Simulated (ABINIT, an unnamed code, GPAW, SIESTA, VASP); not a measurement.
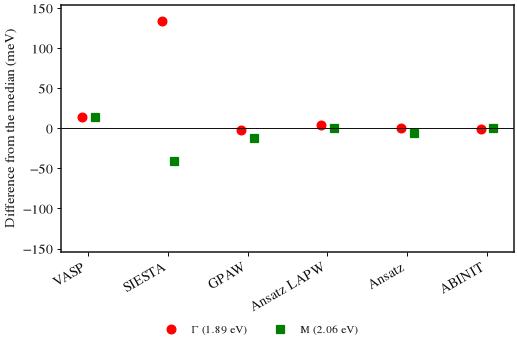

Lowest conduction level at each named k point, counted from the valence-band top at Γ, for WS2, space group P1 (No. 1), 6 atoms in the cell, atoms moved at random, drawn with an rms of 0.05 Å; a = 3.18 Å, b = 3.18 Å, c = 12.50 Å, α = 90.00°, β = 90.00°, γ = 120.00°. Six runs by five programs used PBEsol (no spin polarisation, no spin-orbit coupling) on the same cell and 10×10×3 k mesh. The plot shows each result less the median of the plane-wave and all-electron runs, which the legend gives. In reduced coordinates of the cell that was run, M is (0.5, 0, 0). The smallest gap over all k points computed is less than these values: 1.06 eV in the unnamed code, from the valence top at Γ to the conduction bottom at (0.4, −0.2, 0) in reduced coordinates.

Q: How well do the programs agree?

A: The plane-wave and all-electron programs (unnamed code, unnamed-code LAPW, VASP, ABINIT and GPAW) agree within 26 meV at these points. SIESTA departs by up to +134 meV (at Γ).

| program | kind | valence electrons | Γ (eV) | M (eV) |
| --- | --- | --- | --- | --- |
| VASP | plane waves | 52 | 1.903 | 2.074 |
| SIESTA | local basis | 52 | 2.023 | 2.019 |
| GPAW | plane waves | 52 | 1.887 | 2.048 |
| unnamed-code LAPW | all-electron | – | 1.893 | 2.061 |
| unnamed code | plane waves | 52 | 1.889 | 2.054 |
| ABINIT | plane waves | 52 | 1.888 | 2.060 |

Settings. VASP PAW PBE potentials, release 64 (W_sv, S), 520 eV cutoff, Fermi-Dirac smearing of 0.05 eV (VASP 6.6.1). PseudoDojo 0.4 standard (PBEsol files), Fermi-Dirac smearing of 0.05 eV (SIESTA 5.4.2). PAW data sets generated in the run's folder for this functional, 600 eV cutoff, Fermi-Dirac smearing of 0.05 eV (GPAW 26.7.0). all-electron LAPW, Fermi-Dirac smearing of 0.05 eV (unnamed code). Unnamed-code PAW, 420 eV cutoff, Fermi-Dirac smearing of 0.05 eV (unnamed code). PseudoDojo NC SR PBEsol v0.4.1 standard, 1007 eV cutoff, Fermi-Dirac smearing of 0.05 eV (ABINIT 10.8.3 (patched build)).

Spin-orbit coupling is left out, which matters for W. LDA, GGA and most meta-GGA functionals understate gaps. The unnamed code and VASP: the PAW data sets were made with another functional. SIESTA: the basis of atomic orbitals isn't converged, which shifts gaps and empty levels.

Wall time of the runs with 6 atoms in the input: PBEsol single point in the unnamed code (2 runs), 25 s to 4.9 min each on 1 to 4 threads. They ran on various Arm Neoverse and Intel Xeon processors. The times give a sense of scale. The hosts were shared with other jobs. The unnamed code was a development build.
